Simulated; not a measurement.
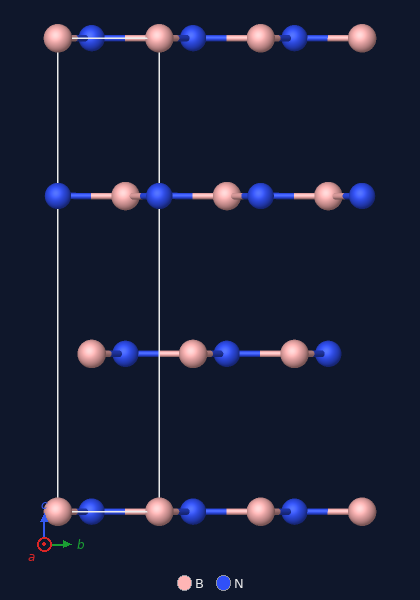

Projection along an edge of the hexagonal mesh, stacking direction c upwards. Every atom sits on one of the three columns of the mesh; call them A, B, C in the order in which they first turn up. The sequence starts with the first layer at or above the cell's origin.

BN. Coordinates: the input geometry of an electronic-structure calculation (not necessarily at equilibrium).

Give the sequence of layers in one repeat, with element and column.

B(A)+N(B) – B(B)+N(C) – N(A)+B(C) (three layers in 10.12 Å).

How are the N layers alone stacked?

N layers alone: BCA, the cubic type.

Which positions between or in the N layers do the other atoms fill?

B: three in-plane triangular sites, counted in one hexagonal cell. Three of the three gaps between N layers are empty, 3.37 Å wide.

Run time: the r2SCAN single point behind this (2 atoms in its input) needed 8.9 s on one thread (processor not recorded). The program was a development build.
